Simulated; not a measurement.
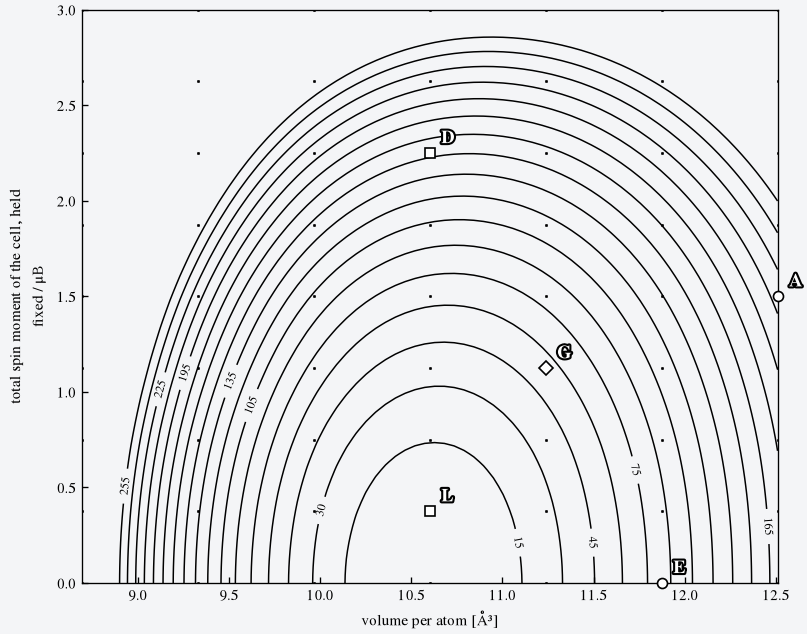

AlNi3 (Fm-3m, No. 225; 4 atoms in the cell). The energy is mapped over volume and a fixed ferromagnetic moment. First axis: volume per atom. Second axis: total spin moment of the cell, held fixed. Nothing is relaxed (shape and fractional coordinates fixed). The scan uses a 7 × 9 grid. Points are written as (first, second). Energies: meV/atom, counted from the lowest grid point. The moment is held fixed and parallel; antiferromagnetic orders weren't tried. Method: DFT LDA, scalar-relativistic, plane waves, PAW. Settings: cutoff 520 eV, k-mesh 14×14×14, gaussian smearing 0.15 eV.

In the figure: contour lines labelled in meV/atom (none above 255), dots at the grid points, lettered points. Between grid points the surface is interpolated.

Question: What kind of point is each of D, G: minimum, saddle, maximum or slope?

Answer: D: on a slope; G: on a slope. (In these two coordinates alone; a stationary point may lie a little off the grid point.)

Question: Rank the lettered points by energy, lowest first.

Answer: L (3.9 meV/atom), G (55 meV/atom), E (84 meV/atom), D (153 meV/atom), A (215 meV/atom).

PAW datasets: the set soft_1.

Cost: the run behind this (4 atoms in its input) took 19 min of wall time on 4 threads of Arm Neoverse N1. Command: `dft run input.yaml --threads 4 --pin off --max-ram 8192MiB --backend cpu --events-out ev --progress --plain --runs-dir out`. The host was shared, so the time is rough. The program was a development build.
